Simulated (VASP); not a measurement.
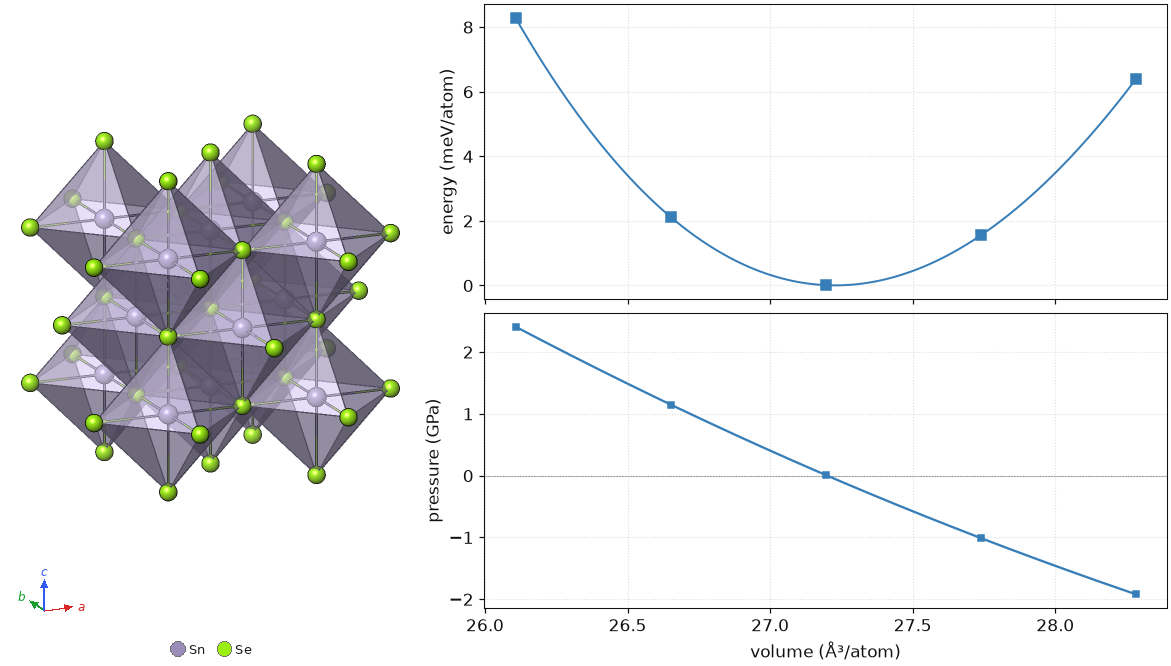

Method: plane-wave DFT, no spin polarisation; energies at scaled volumes of the given cell, shape and fractions fixed, counted from the fit's minimum, third-order Birch-Murnaghan fit (VASP 6.6.1). Level: r2SCAN.

- k mesh: 8×8×8
- occupations: Gaussian
- smearing width: 0.02 eV
- potentials: VASP PAW PBE potentials, recommended
- wave cutoff: 520 eV

Cell as given: a = 4.253 Å, b = 4.253 Å, c = 4.253 Å, α = 60.00°, β = 60.00°, γ = 60.00°; 2 atoms.

Figure. Energy and pressure against volume for SnSe, space group Fm-3m (No. 225). The conventional cell is drawn beside the plot.

A third-order Birch–Murnaghan fit gives V0 = 27.23 Å³/atom, B0 = 53.5 GPa and B′ = 4.2. The energy is 8.29 meV/atom at volume 26.11 Å³/atom and 6.39 meV/atom at 28.28 Å³/atom; the lowest computed point is at volume 27.19 Å³/atom (0.01 meV/atom), and no other minimum shows among the points. The pressure falls from 2.41 GPa at volume 26.11 Å³/atom to −1.92 GPa at 28.28 Å³/atom, and changes sign near 27.20 Å³/atom.

Timing: 6 timed runs behind this (r2SCAN equation of state; inputs of 2 atoms) needed 56 s to 4.7 min of wall time each (median 57 s), on one MPI rank of Intel Xeon Platinum 8488C (Sapphire Rapids). Launch command: `mpirun -np 1 vasp_std > vasp.out`. The hosts were shared, so the times are rough.
